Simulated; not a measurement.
**Run report: I, geometry relaxation (part 1 of 2)**

I (1 atom in the cell), computed with DFT, PBE, dispersion d3bj, plane waves, PAW, Ueff = 20 eV on I p, no spin polarisation.

The structure derives from a Materials Project entry. Some settings of this run were made unusual or wrong on purpose. Figures and captions count atoms from 1; the log counts them from 0 in places.

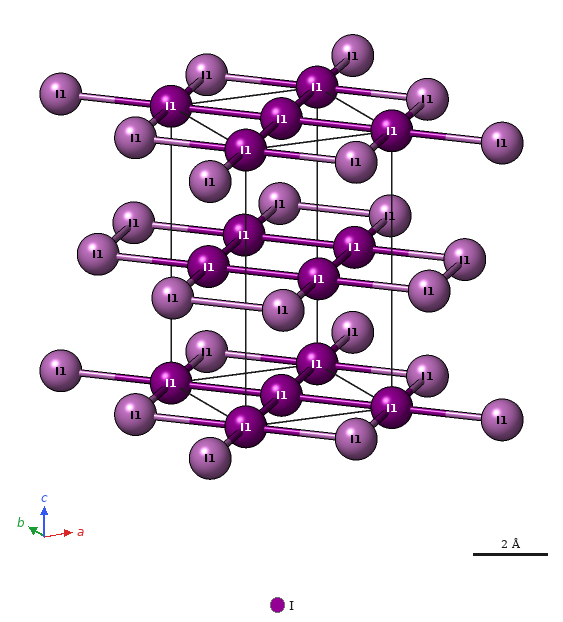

Fig. 1: The starting structure (ball-and-stick view of the cell 4 times as large as that of the calculation, set on its symmetry axes, seen at an oblique angle; neighbours outside the cell are drawn fainter; atoms are numbered from 1 in the order of the input).

Input
```yaml
crystal:
  lattice:
    - [0.0, 2.3656004428, 3.9098401324]
    - [2.1922454667, 0.0, 3.9098401324]
    - [2.1922454667, 2.3656004428, 0.0]
  atoms:
    - { symbol: I, position: [0.0, 0.0, 0.0] }
basis:
  ecutwfc: 420
kpoints:
  mp_grid: { grid: [14, 14, 14] }
hamiltonian:
  xc: pbe
  dispersion: d3bj
  hubbard: { sites: [{ species: I, l: p, u_eff: 20.0 }] }
scf:
  occupations: { method: gaussian, width: 0.1 }
  max_iter: 80
output:
  forces: true
  eigenvalues: true
  stress: true
relax:
  adjacent_minimum: "off"
  f_tol: 0.005
  max_steps: 80
  cell: { stress_tol: 0.05 }
```

Run as:
```bash
dft run input.yaml --threads 4 --pin off --max-ram 9216MiB --backend cpu --events-out ev --progress --plain --runs-dir out
```

What the program printed
```
The last accepted step is kept in [file] (removed where the run ends without a failure and the disk answers)
I: projections on atomic orbitals take those of the free atom [Kr] 4d10 5s2 5p5, of charge +0.00 (hamiltonian.pseudopotentials.projection_atoms); the dataset's partial waves leave at most 9.4e-6 of an orbital's norm unspanned inside its sphere
Engine: dft, x86_64-unknown-linux-gnu
Pseudopotentials: kind: paw
Pseudopotential: I, paw, valence charge 17, recommended cutoff 420 eV (normal), I.paw
Functional definition: PBE
  parameter kappa = 0.804
  parameter beta = 0.06672455060314922
  exchange = pbe_x(kappa = kappa, mu = beta*pi^2/3)
  correlation = pbe_c(beta = beta)
Crystal: 1 atoms, lattice volume = 40.553 Å³
Basis set: ecut = 420 eV, 797 PW (Γ), exchange–correlation on 64×60×48 points (8 copies of the dense FFT grid, shifted against one another)
Bands: 13, of which v1, the nominal top of the filled ones, is band 9 counted from 1 (8 counted from 0)
Symmetry: 8 space group operations
Space group: Fmmm (ITA 69), of the structure as read, at distance tolerance 3.4e-5 Å
k-points: 428 of 2744
Non-local potential: I, projectors of the file, l = 0: 2, l = 1: 2, l = 2: 2, l = 3: 2
PAW form: soft (Blöchl's): semilocal exchange-correlation on the pseudo side does not see the compensation charge
PAW one-centre angular grid: I, 590 points (default); XC on 64 Gauss nodes
Initial density: superposition of atomic densities (chi_scale 0.1, normalization cell)
Initial wavefunctions: pseudopotential atomic-orbital guess
Functional: x = pbe(κ = 0.804, μ = 0.2195149727645171), c = pbe(β = 0.06672455060314922)
iter 1 solved again at ethr=5.54e-4 eV; its pass at ethr=3.10e-3 eV (dr2=9.41e-2 eV) is discarded
SCF iter   1: F=—  HF=-7504.772656 eV  |F-HF|=—  |Δ(HF+E_count)|=         —  Δρ=1.45e-2  dr2=9.17e-2  ethr=5.54e-4  ⟨swp⟩=1.0  Hψ=45820  notcnv=0
preconditioner: auto → LDOS  [metal: Δε(μ)=0.009 eV  Ē_g=17.179 eV  σ=0.100 eV  W_gap=0.05  n_scr=10 (ndim 8)  ℏωp=15.4 eV  f_vac=0.082  D(μ)=0.81/eV (n_scr^D=2)  β→1.0]
SCF iter   2: F=—  HF=-7505.620023 eV  |F-HF|=—  |Δ(HF+E_count)|=   8.47e-1  Δρ=1.10e-2  dr2=4.24e-2  ethr=5.39e-4  ⟨swp⟩=2.1  Hψ=8826  notcnv=0
preconditioner: auto → Kerker (q_TF=auto, 2.360 Å⁻¹)  [metal: Δε(μ)=0.013 eV  Ē_g=17.669 eV  σ=0.100 eV  W_gap=0.08  n_scr=10 (ndim 8)  ℏωp=15.4 eV  f_vac=0.089  D(μ)=0.54/eV (n_scr^D=0)  β→0.5]
SCF iter   3: F=—  HF=-7505.934035 eV  |F-HF|=—  |Δ(HF+E_count)|=   3.14e-1  Δρ=1.29e-2  dr2=6.38e-2  ethr=2.50e-4  ⟨swp⟩=1.1  Hψ=9040  notcnv=0  defer=5
SCF iter   4: F=—  HF=-7505.546393 eV  |F-HF|=—  |Δ(HF+E_count)|=   3.88e-1  Δρ=4.50e-3  dr2=8.62e-3  ethr=2.50e-4  ⟨swp⟩=2.0  Hψ=10778  notcnv=0  defer=3
SCF iter   5: F=—  HF=-7505.550079 eV  |F-HF|=—  |Δ(HF+E_count)|=   3.69e-3  Δρ=4.82e-3  dr2=8.86e-3  ethr=5.07e-5  ⟨swp⟩=2.0  Hψ=9051  notcnv=0  defer=3
SCF iter   6: F=—  HF=-7505.529367 eV  |F-HF|=—  |Δ(HF+E_count)|=   2.07e-2  Δρ=8.77e-4  dr2=4.17e-4  ethr=5.07e-5  ⟨swp⟩=1.0  Hψ=6416  notcnv=0  defer=2
SCF iter   7: F=—  HF=-7505.529016 eV  |F-HF|=—  |Δ(HF+E_count)|=   3.51e-4  Δρ=2.92e-4  dr2=6.94e-5  ethr=2.45e-6  ⟨swp⟩=1.7  Hψ=6714  notcnv=0  defer=2
SCF iter   8: F=—  HF=-7505.528989 eV  |F-HF|=—  |Δ(HF+E_count)|=   2.67e-5  Δρ=1.31e-4  dr2=1.53e-5  ethr=4.08e-7  ⟨swp⟩=1.4  Hψ=6102  notcnv=0  defer=2
SCF iter   9: F=—  HF=-7505.528983 eV  |F-HF|=—  |Δ(HF+E_count)|=   6.92e-6  Δρ=3.29e-5  dr2=8.53e-7  ethr=8.99e-8  ⟨swp⟩=2.0  Hψ=6858  notcnv=0  defer=2
SCF iter  10: F=—  HF=-7505.528988 eV  |F-HF|=—  |Δ(HF+E_count)|=   5.42e-6  Δρ=6.60e-5  dr2=1.66e-6  ethr=5.02e-9  ⟨swp⟩=2.0  Hψ=6936  notcnv=0  defer=2
SCF iter  11: F=—  HF=-7505.528984 eV  |F-HF|=—  |Δ(HF+E_count)|=   4.17e-6  Δρ=3.15e-5  dr2=3.78e-7  ethr=5.02e-9  ⟨swp⟩=1.0  Hψ=5427  notcnv=0  defer=2
SCF iter  12: F=-7505.528983 eV  HF=-7505.528983 eV  |F-HF|=4.26e-8  |Δ(HF+E_count)|=   1.23e-6  Δρ=4.82e-6  dr2=8.62e-9  ethr=5.88e-10  ⟨swp⟩=5.4  Hψ=26501  notcnv=0
The SCF converged. Along the directions that its mixing steps explored, a Ritz value of the dielectric operator 1 − χ₀K read negative at each of the last 4 readings (its real part and the size of its imaginary part sum to between -2.0 and -1.5).
SCF 1 converged in 12 iterations: F = -7505.528983 eV  dr2 = 8.62e-9
  greatest PAW one-centre occupation: 0.999 electrons in one spin orbital (limit 2), on the I atom at site 0 (counted from 0), in its partial waves of l = 2
relax step   1: F+E_penalty+E_count = -7505.52898257 eV  Δ(F+E_penalty+E_count) = +0.000e0 eV  max|allowed force component| = 0.000e0 eV/Å  Δτ_max = 0.0000 Å  P = -0.082 GPa  Ω = 40.553 Å³  (12 SCF iters, dr2 threshold 1.00e-7 eV, accepted)
Crystal: 1 atoms, lattice volume = 40.373 Å³
Initial density: handed on by an earlier stage of this run
Initial wavefunctions: those handed on with the density
iter 1 solved again at ethr=1.75e-6 eV; its pass at ethr=3.10e-3 eV (dr2=2.97e-4 eV) is discarded
SCF iter   1: F=—  HF=-7505.536723 eV  |F-HF|=—  |Δ(HF+E_count)|=         —  Δρ=1.05e-3  dr2=3.55e-4  ethr=1.75e-6  ⟨swp⟩=1.8  Hψ=47243  notcnv=0
preconditioner: auto → LDOS  [metal: Δε(μ)=0.011 eV  Ē_g=17.637 eV  σ=0.100 eV  W_gap=0.06  n_scr=10 (ndim 8)  ℏωp=15.5 eV  f_vac=0.088  D(μ)=0.60/eV (n_scr^D=2)  β→1.0]
SCF iter   2: F=—  HF=-7505.547088 eV  |F-HF|=—  |Δ(HF+E_count)|=   1.04e-2  Δρ=3.41e-3  dr2=4.19e-3  ethr=1.75e-6  ⟨swp⟩=1.9  Hψ=6176  notcnv=0  recentre
SCF iter   3: F=—  HF=-7505.535404 eV  |F-HF|=—  |Δ(HF+E_count)|=   1.17e-2  Δρ=2.96e-4  dr2=2.15e-5  ethr=1.75e-6  ⟨swp⟩=2.0  Hψ=7658  notcnv=0
SCF iter   4: F=—  HF=-7505.535272 eV  |F-HF|=—  |Δ(HF+E_count)|=   1.31e-4  Δρ=4.14e-5  dr2=2.78e-7  ethr=1.27e-7  ⟨swp⟩=2.2  Hψ=7996  notcnv=0
SCF iter   5: F=—  HF=-7505.535268 eV  |F-HF|=—  |Δ(HF+E_count)|=   4.51e-6  Δρ=1.54e-5  dr2=6.32e-8  ethr=1.64e-9  ⟨swp⟩=2.0  Hψ=9276  notcnv=0
SCF iter   6: F=—  HF=-7505.535267 eV  |F-HF|=—  |Δ(HF+E_count)|=   4.77e-7  Δρ=3.61e-6  dr2=3.83e-9  ethr=3.72e-10  ⟨swp⟩=2.0  Hψ=9064  notcnv=0
SCF iter   7: F=—  HF=-7505.535267 eV  |F-HF|=—  |Δ(HF+E_count)|=   2.40e-8  Δρ=6.27e-7  dr2=6.35e-11  ethr=2.25e-11  ⟨swp⟩=2.1  Hψ=7267  notcnv=0
SCF iter   8: F=-7505.535267 eV  HF=-7505.535267 eV  |F-HF|=9.09e-12  |Δ(HF+E_count)|=  1.73e-11  Δρ=1.02e-7  dr2=1.74e-12  ethr=1.00e-12  ⟨swp⟩=6.7  Hψ=27660  notcnv=0
The SCF converged. Along the directions that its mixing steps explored, a Ritz value of the dielectric operator 1 − χ₀K read negative at each of the last 4 readings (its real part and the size of its imaginary part sum to between -1.9 and -1.8).
SCF 2 converged in 8 iterations: F = -7505.535267 eV  dr2 = 1.74e-12
relax step   2: F+E_penalty+E_count = -7505.53526744 eV  Δ(F+E_penalty+E_count) = -6.285e-3 eV  max|allowed force component| = 0.000e0 eV/Å  Δτ_max = 0.0000 Å  P = -0.103 GPa  Ω = 40.373 Å³  energy of the carried Pulay correction = +1.333e-5 eV  (8 SCF iters, accepted)
Crystal: 1 atoms, lattice volume = 39.874 Å³
Basis set: ecut = 420 eV, 777 PW (Γ), exchange–correlation on 64×60×48 points (8 copies of the dense FFT grid, shifted against one another)
iter 1 solved again at ethr=3.17e-6 eV; its pass at ethr=3.10e-3 eV (dr2=5.39e-4 eV) is discarded
SCF iter   1: F=—  HF=-7505.541244 eV  |F-HF|=—  |Δ(HF+E_count)|=         —  Δρ=1.50e-3  dr2=7.16e-4  ethr=3.17e-6  ⟨swp⟩=2.0  Hψ=47972  notcnv=0
preconditioner: auto → LDOS  [metal: Δε(μ)=0.013 eV  Ē_g=17.677 eV  σ=0.100 eV  W_gap=0.07  n_scr=10 (ndim 8)  ℏωp=15.6 eV  f_vac=0.069  D(μ)=0.63/eV (n_scr^D=2)  β→1.0]
SCF iter   2: F=—  HF=-7505.562444 eV  |F-HF|=—  |Δ(HF+E_count)|=   2.12e-2  Δρ=5.05e-3  dr2=9.04e-3  ethr=3.17e-6  ⟨swp⟩=1.9  Hψ=6357  notcnv=0  recentre
SCF iter   3: F=—  HF=-7505.538724 eV  |F-HF|=—  |Δ(HF+E_count)|=   2.37e-2  Δρ=4.03e-4  dr2=3.82e-5  ethr=3.17e-6  ⟨swp⟩=2.0  Hψ=7782  notcnv=0
SCF iter   4: F=—  HF=-7505.538505 eV  |F-HF|=—  |Δ(HF+E_count)|=   2.19e-4  Δρ=6.19e-5  dr2=6.06e-7  ethr=2.25e-7  ⟨swp⟩=2.2  Hψ=8056  notcnv=0
SCF iter   5: F=—  HF=-7505.538496 eV  |F-HF|=—  |Δ(HF+E_count)|=   8.67e-6  Δρ=2.20e-5  dr2=1.37e-7  ethr=3.56e-9  ⟨swp⟩=2.0  Hψ=9277  notcnv=0
SCF iter   6: F=—  HF=-7505.538495 eV  |F-HF|=—  |Δ(HF+E_count)|=   1.04e-6  Δρ=5.73e-6  dr2=9.13e-9  ethr=8.03e-10  ⟨swp⟩=2.0  Hψ=9196  notcnv=0
SCF iter   7: F=—  HF=-7505.538495 eV  |F-HF|=—  |Δ(HF+E_count)|=   6.56e-8  Δρ=1.42e-6  dr2=3.82e-10  ethr=5.37e-11  ⟨swp⟩=2.0  Hψ=9084  notcnv=0
SCF iter   8: F=—  HF=-7505.538495 eV  |F-HF|=—  |Δ(HF+E_count)|=  5.43e-10  Δρ=2.01e-7  dr2=7.52e-12  ethr=1.00e-12  ⟨swp⟩=5.1  Hψ=31097  notcnv=0
SCF iter   9: F=-7505.538495 eV  HF=-7505.538495 eV  |F-HF|=0.00e0  |Δ(HF+E_count)|=  2.73e-12  Δρ=3.69e-8  dr2=2.62e-13  ethr=1.00e-12  ⟨swp⟩=5.1  Hψ=19840  notcnv=0
the search or the solves at the SCF's close seem to have found levels that the self-consistency loop had missed (the run counts 4). By its estimate they hold under 1e-12 electrons; where the run keeps them, the occupations were computed again with them
The SCF converged. Along the directions that its mixing steps explored, a Ritz value of the dielectric operator 1 − χ₀K read negative at each of the last 4 readings (its real part and the size of its imaginary part sum to between -2.0 and -1.9).
SCF 3 converged in 9 iterations: F = -7505.538495 eV  dr2 = 2.62e-13
relax step   3: F+E_penalty+E_count = -7505.53849492 eV  Δ(F+E_penalty+E_count) = -3.227e-3 eV  max|allowed force component| = 0.000e0 eV/Å  Δτ_max = 0.0000 Å  P = +0.006 GPa  Ω = 39.874 Å³  energy of the carried Pulay correction = +5.763e-5 eV  (9 SCF iters, accepted)
Crystal: 1 atoms, lattice volume = 39.852 Å³
iter 1 solved again at ethr=5.48e-9 eV; its pass at ethr=3.10e-3 eV (dr2=9.31e-7 eV) is discarded
```

Cost: the run behind this took 25 s of wall time on 4 threads of Intel Xeon Platinum 8259CL (Skylake/Cascade Lake), with a peak memory of 0.59 GiB. The host was shared, and the program was a development build.
